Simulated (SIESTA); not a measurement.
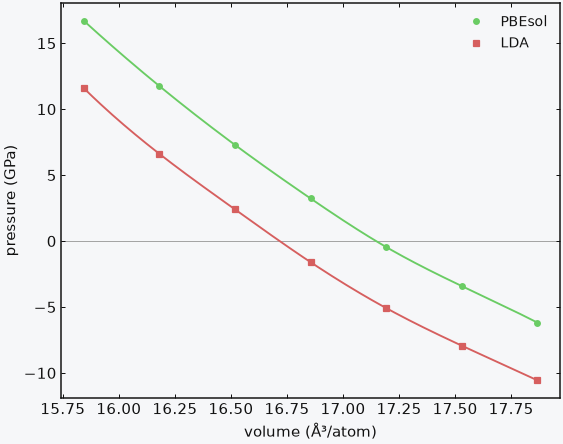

The figure shows the pressure against volume, with one curve for each functional, for Au (space group Fm-3m).

How it was computed, with SIESTA 5.4.2: DFT in numerical atomic orbitals with pseudopotentials, no spin polarisation; energies at scaled volumes of the given cell, shape and fractions fixed, counted from the fit's minimum, third-order Birch-Murnaghan fit. All runs: no spin polarisation.

k mesh 11×11×11; occupations Fermi–Dirac; smearing width 0.05 eV; potentials PseudoDojo 0.4 standard, converted to PSML, two zetas on semicore shells.

Q: Order the curves by fitted equilibrium volume, smallest first.

A: LDA 16.713, PBEsol 17.159 Å³/atom.

Q: Order the curves by fitted bulk modulus, smallest first.

A: PBEsol 171, LDA 189 GPa.

Q: For PBEsol: what does the pressure do across the range?

A: It falls from 16.71 GPa at volume 15.84 Å³/atom to −6.17 GPa at 17.87 Å³/atom, and changes sign near 17.15 Å³/atom.

Caveats: mulliken charges mean little with such far-reaching orbitals; short basis over semicore shells; spin-orbit coupling left out, heavy elements.

Wall times: LDA single point (7 runs), 12 to 17 s each; PBEsol single point (7 runs), 16 to 21 s each; LDA equation of state, 1.7 min; PBEsol equation of state, 2.1 min. They ran on one thread of AMD EPYC 7R43 (Zen 3) or Arm Neoverse V2. This isn't a like-for-like benchmark. The hosts were shared, so the times are rough.
